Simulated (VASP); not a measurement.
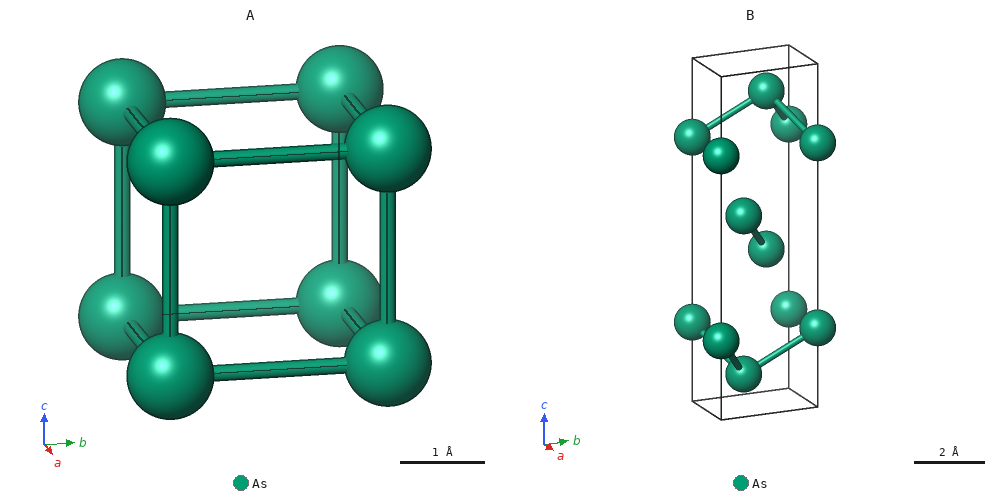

Two structures of As, each relaxed (cell and atoms) at zero pressure; conventional cells in solid outline, small ones repeated, each panel with its own scale. Alike in all runs: VASP 6.6.1; functional LDA; VASP's PAW LDA potentials, release 64 (As); cutoff 600 eV; occupations fermi-dirac, width 0.05 eV; no spin polarisation; no spin-orbit coupling. The k meshes have like spacings.

Give the type and space group of each panel.

Answer. A: simple cubic (α-Po type), Pm-3m; B: α-arsenic (A7) type, R-3m.

Rank them by energy, lowest first.

Answer. B, then A (+63 meV/atom), static energies at zero smearing.

Could pressure favour another of these structures?

Answer. A is denser (19.1 against 20.5 Å³/atom), so pressure favours it. Setting PΔV equal to ΔE at fixed volumes gives a first estimate of 7.6 GPa for the crossing; compression of both forms, other phases and heat would move it.

Collect the results in a table.

Answer.
| panel | space group | E − E(lowest) (meV/atom) | volume (Å³/atom) |
| --- | --- | --- | --- |
| B | R-3m | 0 | 20.5 |
| A | Pm-3m | 63 | 19.1 |

The starts are database entries or structure types tried for this composition, and the most stable form need not be among them.

Timing: of two timed runs behind this (LDA cell relaxation), the shorter needed 10 s of wall time and the longer 2.1 min, on one MPI rank of Intel Xeon Platinum 8259CL (Skylake/Cascade Lake) or Intel Xeon Platinum 8488C (Sapphire Rapids). Launch command: `mpirun -np 1 vasp_std > vasp.out`. The hosts were shared with other jobs.
